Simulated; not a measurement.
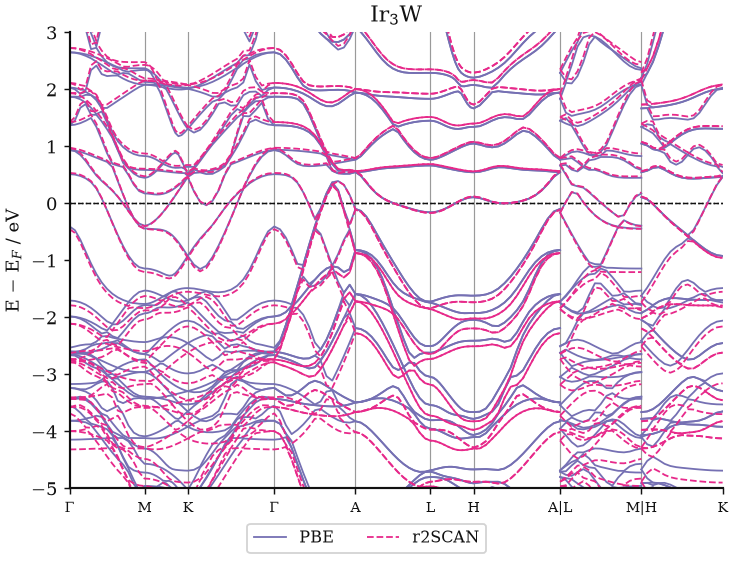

Band structures of Ir$_{3}$W, space group P6_3/mmc, 8 atoms in the cell, by two methods on the same cell. Each is counted from its own Fermi level.

**What changes from one method to the other?**

Both give a metal. The 13 bands that come within 1 eV of the Fermi level differ by 0.06 eV on average and by 0.16 eV at most (at M).

Settings. PBE: DFT PBE, scalar-relativistic, plane waves, PAW, no spin polarisation, 12×12×8 k mesh, 420 eV cutoff. r2SCAN: DFT r2SCAN, scalar-relativistic, plane waves, PAW, no spin polarisation, 12×12×8 k mesh, 500 eV cutoff, Gaussian smearing of 0.1 eV.

Spin-orbit coupling is left out, which matters for Ir and W.

Run times: of two timed runs behind this, the shorter took 3 min of wall time and the longer 4.8 min, on one thread of Intel Xeon Platinum 8488C (Sapphire Rapids). Shared hosts; development build.
